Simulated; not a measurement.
Band-structure calculation of BN

BN (F-43m, 2 atoms in the cell), computed with DFT, LDA, PAW with the program's default frozen-core files, scalar-relativistic, no spin polarisation.

The structure derives from an entry of the Crystallography Open Database. It belongs to a series of runs on one base structure; here: PAW files in place of LAPW. Figures and captions count atoms from 1; the log counts them from 0 in places.

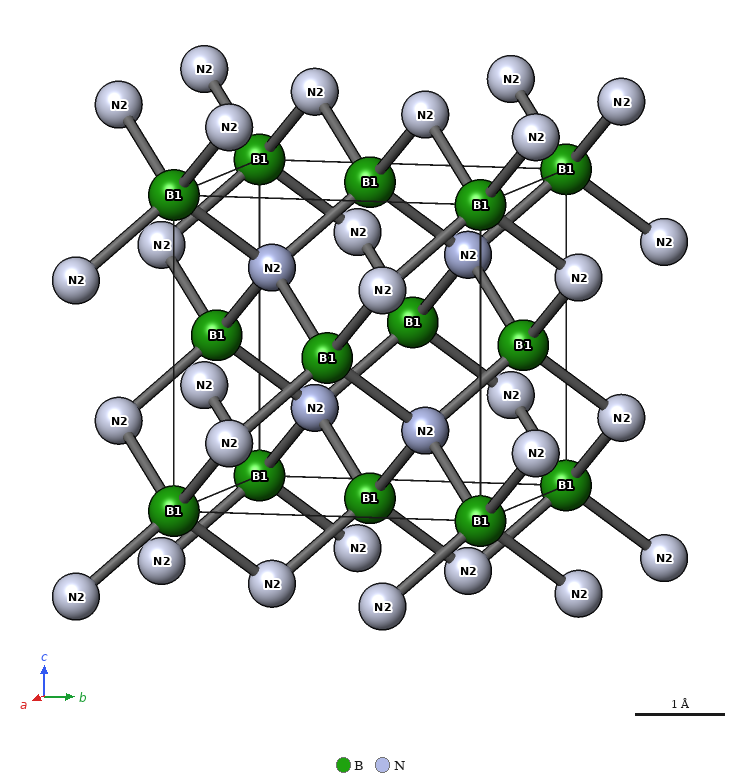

Figure 1. The structure as given in the input (ball-and-stick view of the cell 4 times as large as that of the calculation, set on its symmetry axes, seen slightly off an axis; neighbours outside the cell are drawn fainter; atoms are numbered from 1 in the order of the input). Near neighbours in the crystal (not all of them lie inside the picture): B has 4 N at 1.57 Å; N has 4 B at 1.57 Å.

The input
```yaml
crystal:
  lattice:
    - [0.0, 1.8075, 1.8075]
    - [1.8075, 0.0, 1.8075]
    - [1.8075, 1.8075, 0.0]
  atoms:
    - { symbol: B, position: [0.0, 0.0, 0.0] }
    - { symbol: "N", position: [0.75, 0.75, 0.75] }
kpoints:
  mp_grid: { grid: [11, 11, 11] }
  band_path:
    path:
      - [0.0, 0.0, 0.0]
      - [-0.5, -0.5, 0.0]
      - [-0.375, -0.375, 0.25]
      - [-0.375, 0.0, 0.375]
      - [0.0, 0.0, 0.0]
      - [0.0, 0.0, 0.5]
      - [-0.5, -0.25, 0.25]
      - [-0.5, -0.5, 0.0]
    npoints: 14
scf:
  occupations: { method: fermi_dirac, width: 0.02 }
hamiltonian:
  xc: lda
  pseudopotentials: { kind: paw }
output:
  forces: true
  stress: true
  eigenvalues: true
  efg: { contact_densities: true }
  populations: true
  bader: true
  dos: { projected: true, de: 0.2, e_range: [-14, 8] }
  write_density: true
  write_potential: true
  elf: true
  volumetric_format: npy
```

Machine: 1 thread of Intel Xeon (Sapphire Rapids), 64 GiB of memory available, shared host.

Launched with:
```bash
dft run input.yaml --threads 1 --pin off --max-ram 3072MiB --backend cpu --events-out ev --progress --plain --runs-dir out
```

Output
```
Engine: dft, x86_64-unknown-linux-gnu
Pseudopotentials: kind: paw
Pseudopotential: B, paw, valence charge 3, recommended cutoff 420 eV (normal), B.paw
Pseudopotential: N, paw, valence charge 5, recommended cutoff 420 eV (normal), N.paw
Functional definition: SPW92
  exchange = slater_x
  correlation = pw_c
Crystal: 2 atoms, lattice volume = 11.810 Å³
Basis set: ecut = 420 eV, 259 PW (Γ)
Bands: 8, of which v1, the nominal top of the filled ones, is band 4 counted from 1 (3 counted from 0)
Symmetry: 24 space group operations
Space group: F-43m (ITA 216), of the structure as read, at distance tolerance 2.3e-5 Å
k-points: 56 of 1331 (time reversal used)
Non-local potential: B, projectors of the file, l = 0: 2, l = 1: 2, l = 2: 1
Non-local potential: N, projectors of the file, l = 0: 2, l = 1: 2, l = 2: 1
PAW form: soft (Blöchl's): semilocal exchange-correlation on the pseudo side does not see the compensation charge
PAW frozen core: B, regenerated for the run's functional, and the local potential with it (the file was generated under x = pbe(κ = 0.804, μ = 0.2195149727645171), c = pbe(β = 0.06672455060314922))
PAW frozen core: N, regenerated for the run's functional, and the local potential with it (the file was generated under x = pbe(κ = 0.804, μ = 0.2195149727645171), c = pbe(β = 0.06672455060314922))
PAW one-centre angular grid: B, 110 points (default); XC on 64 Gauss nodes
PAW one-centre angular grid: N, 110 points (default); XC on 64 Gauss nodes
Initial density: superposition of atomic densities (neutral atoms: chi_scale 0, normalization atom), corrected by the library's trained network
Initial wavefunctions: pseudopotential atomic-orbital guess
Functional: x = slater, c = lda
SCF iter   1: F=—  HF=-526.458334 eV  |F-HF|=—  |Δ(HF+E_count)|=         —  Δρ=7.35e-3  dr2=4.65e-3  ethr=1.77e-3  ⟨swp⟩=4.6  Hψ=2860  notcnv=0
preconditioner: auto → none  [insulator: Δε(μ)=4.409 eV  Ē_g=19.816 eV  σ=0.020 eV  W_gap=1.00  n_scr=0 (ndim 8)  ℏωp=30.6 eV  f_vac=0.000  D(μ)=0.00/eV (n_scr^D=0)  ε∞_Penn≈3.4]
SCF iter   2: F=—  HF=-526.457066 eV  |F-HF|=—  |Δ(HF+E_count)|=   1.27e-3  Δρ=3.21e-3  dr2=4.46e-4  ethr=5.82e-5  ⟨swp⟩=2.2  Hψ=1145  notcnv=0
SCF iter   3: F=—  HF=-526.456928 eV  |F-HF|=—  |Δ(HF+E_count)|=   1.38e-4  Δρ=1.35e-3  dr2=7.37e-5  ethr=5.57e-6  ⟨swp⟩=2.8  Hψ=761  notcnv=0
SCF iter   4: F=—  HF=-526.456906 eV  |F-HF|=—  |Δ(HF+E_count)|=   2.16e-5  Δρ=3.78e-4  dr2=5.82e-6  ethr=9.22e-7  ⟨swp⟩=1.0  Hψ=448  notcnv=0
SCF iter   5: F=—  HF=-526.456904 eV  |F-HF|=—  |Δ(HF+E_count)|=   1.64e-6  Δρ=4.96e-5  dr2=1.08e-7  ethr=7.28e-8  ⟨swp⟩=1.0  Hψ=450  notcnv=0
SCF iter   6: F=-526.456904 eV  HF=-526.456904 eV  |F-HF|=2.61e-11  |Δ(HF+E_count)|=   1.07e-8  Δρ=2.88e-6  dr2=3.42e-10  ethr=1.25e-9  ⟨swp⟩=7.2  Hψ=2114  notcnv=0
SCF 1 converged in 6 iterations: F = -526.456904 eV  dr2 = 3.42e-10
  greatest PAW one-centre occupation: 0.780 electrons in one spin orbital (limit 2), on the N atom at site 1 (counted from 0), in its partial waves of l = 0
```

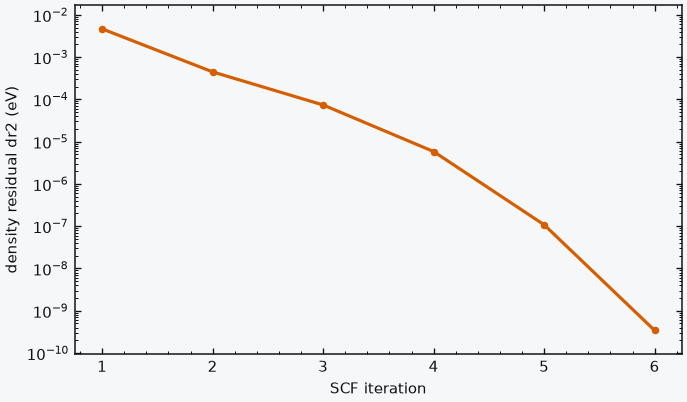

Figure 2. Convergence of the self-consistent field: density residual dr2 against the SCF iteration. The residual falls at every step.

```
NSCF: frozen V_eff on 99 k-points
SCF converged after 6 iterations
Free energy (F): -526.456904 eV
Harris-Foulkes:  -526.456904 eV  (|F-HF|=2.61e-11)
Internal energy: -526.456904 eV  (E = F + TS)
E sigma→0 (E₀):  -526.456904 eV
Fermi energy:    13.148045 eV
--- Per-component energies (eV) ---
  E_band       = 24.804281
  E_kinetic    = 185.142150
  E_local      = -176.546489  (includes V_loc(G=0)·N_el)
  E_nonlocal   = 58.498042
  E_hartree    = 48.600780
  E_xc         = -92.553823
  E_vxc        = -115.539070  (∫ρ·V_xc dr)
  E_paw        = -191.338892  (= ΣΔE_a)
  E_vpaw       = -23.952135  (= ΣTr[D̂ρ^β])
  E_aug_tail   = 0.000099  (compensation charges beyond the density's cutoff)
  E_ewald      = -358.384650
  E_core_change = 0.125878  (= ΣΔE_core)
  E_smearing   = -0.000000  (= −TS)
  E_closure    = -0.000000  (closes the sum)
  Σ components = -526.456904   (vs F -526.456904, Δ=0.00e0)
--- Forces (eV/Å), atoms counted from 1 ---
  atom   1  B     -0.00000000     0.00000000    -0.00000000
  atom   2  N      0.00000000     0.00000000     0.00000000
  max |Σ_I F_I| component: 6.48e-16 eV/Å
--- Stress (GPa, compression-positive) ---
      -10.965502      -0.000000      -0.000000
       -0.000000     -10.965502       0.000000
       -0.000000       0.000000     -10.965502
  P = ⅓ Tr σ = -10.9655 GPa (-109.655 kbar)
--- PAW observables at the nuclei: V_zz in 10²¹ V/m², potentials from the cell's mean, atoms counted from 1 ---
  atom   1  B  V_zz =    -0.000000   η = 0.0000   by run symmetry: forbidden
            electrostatic potential = -327.743094 V   contact ρ = 475.125856 e/Å³
  atom   2  N  V_zz =    -0.000000   η = 0.0000   by run symmetry: forbidden
            electrostatic potential = -517.766318 V   contact ρ = 1387.454175 e/Å³
--- Band table (eV; the first three rows and the last of 56) ---
  k-point 0: bands = ["-9.1515", "10.9225", "10.9225", "10.9225", "19.6195", "19.6195", "19.6195", "21.3340"]
  k-point 1: bands = ["-8.9496", "9.8640", "10.7091", "10.7091", "19.8787", "19.9413", "19.9413", "21.9669"]
  k-point 2: bands = ["-8.3526", "7.4960", "10.2071", "10.2071", "20.2693", "20.6516", "20.6516", "23.3797"]
  k-point 55: bands = ["-3.2468", "3.2192", "3.5640", "5.1615", "20.0633", "23.8919", "25.3170", "26.1710"]
--- Löwdin populations: 2 sites ---
  site symbol       q [e]
     0      B      2.7110
     1      N      5.2617
  spilling = 0.003402 (of n_electrons = 8.000000)
--- Bader charges: 2 sites ---
  site symbol  charge [e]  shift [e]
     0      B      2.1296     0.0001
     1      N     -2.1296     0.0001
  estimated error of the sums over rays = 4.4e-4 e
```

File populations.tsv
```
# site	symbol	l	j	q
# orbitals = lowdin
# n_electrons = 8.000000
# spilling = 0.003402
0	B	0_2S	-	0.640963
0	B	1_2P	-	2.070075
1	N	0_2S	-	1.164066
1	N	1_2P	-	4.097683
```

File rho_z.tsv
```
# z_ang	rho[e/angstrom^3]
# format = dft-planar-average/11
# lattice	0.000000000	1.807500000	1.807500000
# lattice	1.807500000	0.000000000	1.807500000
# lattice	1.807500000	1.807500000	0.000000000
# sites	2
# site	5	0.000000000	0.000000000	0.000000000
# site	7	2.711250000	2.711250000	2.711250000
0.000000	7.252231e-1
0.142011	5.770861e-1
0.284021	4.670008e-1
0.426032	3.924591e-1
0.568042	3.465002e-1
0.710053	3.248869e-1
0.852064	3.282654e-1
0.994074	3.607301e-1
1.136085	4.266022e-1
1.278096	5.300445e-1
1.420106	6.675286e-1
1.562117	8.181200e-1
1.704127	9.559576e-1
1.846138	1.066317e0
1.988149	1.133709e0
2.130159	1.131745e0
2.272170	1.045531e0
2.414180	8.949283e-1
```

File v_z.tsv
```
# z_ang	v_es[eV]	v_tot[eV]
# format = dft-planar-average/11
# xc	lda
# density_cutoff_ev	1680
# datasets	B=:simpson_from_first_knot:soft:shift=-760788	N=:simpson_from_first_knot:soft:shift=-528844
# lattice	0.000000000	1.807500000	1.807500000
# lattice	1.807500000	0.000000000	1.807500000
# lattice	1.807500000	1.807500000	0.000000000
# sites	2
# site	5	0.000000000	0.000000000	0.000000000
# site	7	2.711250000	2.711250000	2.711250000
0.000000	-4.073329e0	-1.825421e1
0.142011	-1.634236e0	-1.498155e1
0.284021	9.969816e-1	-1.146684e1
0.426032	3.734850e0	-7.951000e0
0.568042	6.596026e0	-4.515169e0
0.710053	9.091966e0	-1.682399e0
0.852064	1.072734e1	3.230328e-2
0.994074	1.129446e1	4.016203e-1
1.136085	1.059232e1	-7.596286e-1
1.278096	8.670197e0	-3.330754e0
1.420106	5.867768e0	-6.870333e0
1.562117	2.751293e0	-1.072033e1
1.704127	-2.785982e-1	-1.441535e1
1.846138	-3.054735e0	-1.773950e1
1.988149	-5.333977e0	-2.040490e1
2.130159	-6.726864e0	-2.197770e1
2.272170	-6.934152e0	-2.211247e1
2.414180	-5.962590e0	-2.078101e1
```

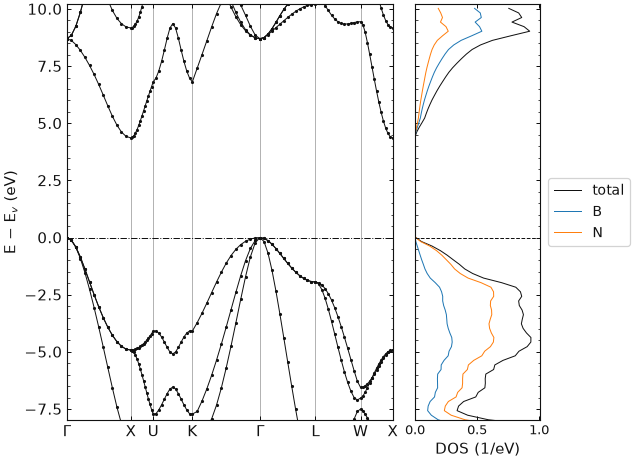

Figure 3. Band structure along Γ–X–U–K–Γ–L–W–X and density of states (projected on Löwdin-orthogonalised atomic shells), with energies from the valence-band top. There is a gap of 4.36 eV on this path, indirect, from Γ to X.

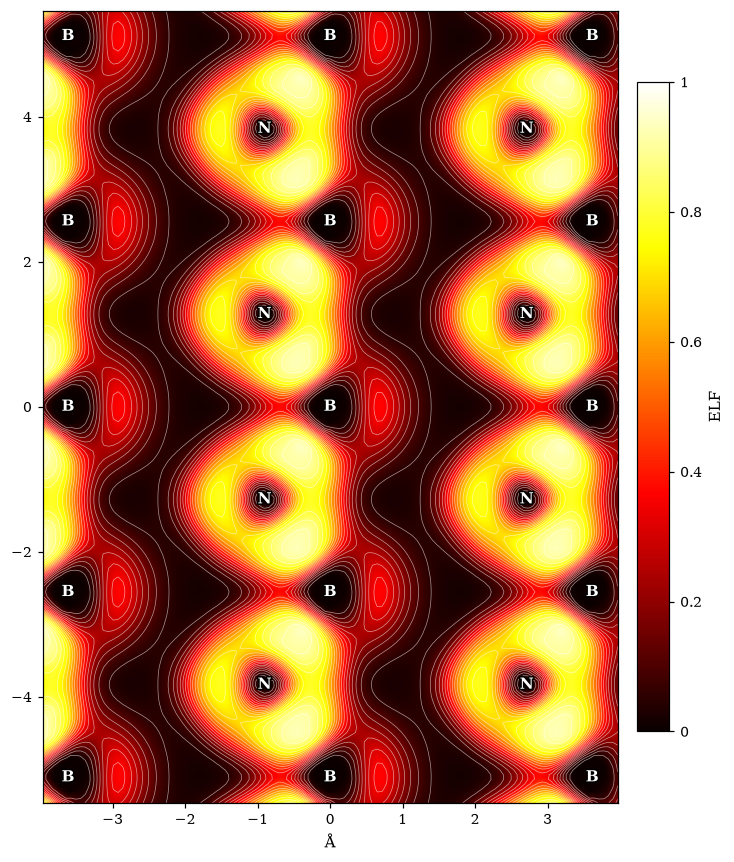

Figure 4. ELF on the (110) plane of the conventional cell. The section cuts through B and N sites. B–N (1.57 Å): the ELF peaks at about 0.95 between the atoms (a shared but strongly polarised pair). In a PAW calculation such maps are meaningful between the atoms, not at the nuclei.

Summary

- outcome: converged
- space group (tolerance 0.01 Å): F-43m (216)
- electrons treated: 8
- free energy: −526.4569 eV
- Fermi energy: 13.148 eV
- gap on the k-point mesh: 4.46 eV
- pressure: −10.97 GPa
- field gradient V_zz (10²¹ V/m²): zero at all sites
- largest force (length of the vector): under 0.001 eV/Å
- wall time: 17 s
- peak memory: 0.34 GiB

Remarks

The cell is under a tension of 11.0 GPa at this level, so it is not at its volume of zero pressure.
